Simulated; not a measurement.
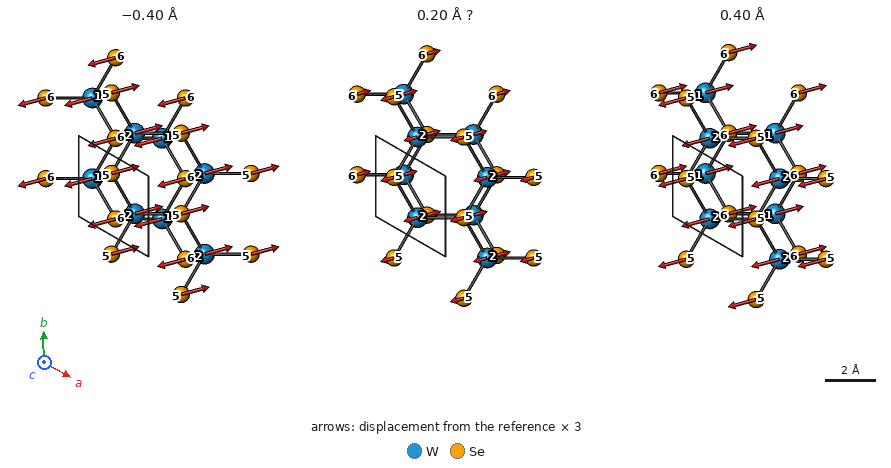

Solid WSe$_{2}$ (P6_3/mmc): a normal mode at the zone centre (one arbitrary combination within a set of 2 degenerate modes) is frozen in with the cell fixed, the amplitude being the largest displacement of an atom. A ball-and-stick model of the cell of the calculation, repeated 2 × 2 × 1 with one cell outlined, seen along the c axis. Red arrows: displacements from the reference.

Method: DFT PBEsol, scalar-relativistic, plane waves, PAW. (plane-wave cutoff 420 eV; k-point mesh 12 × 12 × 2; occupations gaussian; smearing width 0.05 eV; no spin polarisation). Energies (free energies at the smearing named) are counted from the relaxed crystal.

```tsv
largest displacement (Å)	energy change (meV/cell)
−0.40	48.2
−0.30	31.5
−0.20	15.8
0.00	0.0
0.10	4.9
0.20	?
0.30	45.5
0.40	79.0
```

Q: One row is withheld. What is its energy?

A: A straight line between the two neighbours gives 25.2 meV/cell. A cubic through the four nearest rows (0.00, 0.10, 0.30, 0.40) gives, with Lagrange weights, (−0.1667)(0.0) + (0.6667)(4.9) + (0.6667)(45.5) + (−0.1667)(79.0) = 20.4 meV/cell. The calculation gives 20.2 meV/cell, so the cubic is 0.2 meV/cell too high and the straight line 5.0 meV/cell too high, as the curve bends upwards here.

The whole profile:

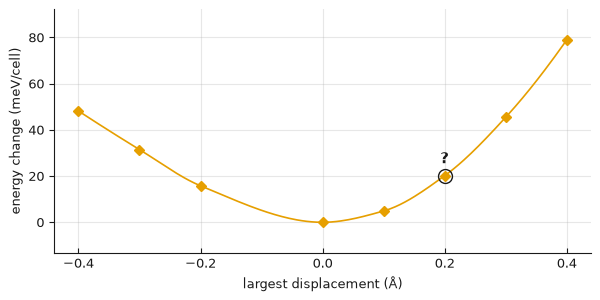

Limits of the set-up: without a dispersion correction the spacing of layers or molecules that only dispersion holds together is unreliable.

Wall times, where recorded: PBEsol single point (8 runs, 6 atoms), 12 to 42 s each; PBEsol phonon run, 2.2 min. They ran on 2 threads of Arm Neoverse V1. Launch command: `dft run input.yaml --threads 2 --pin off --max-ram 5120MiB --backend cpu --events-out ev --progress --plain --runs-dir out`. This isn't a like-for-like benchmark. The hosts were shared, and the program was a development build.
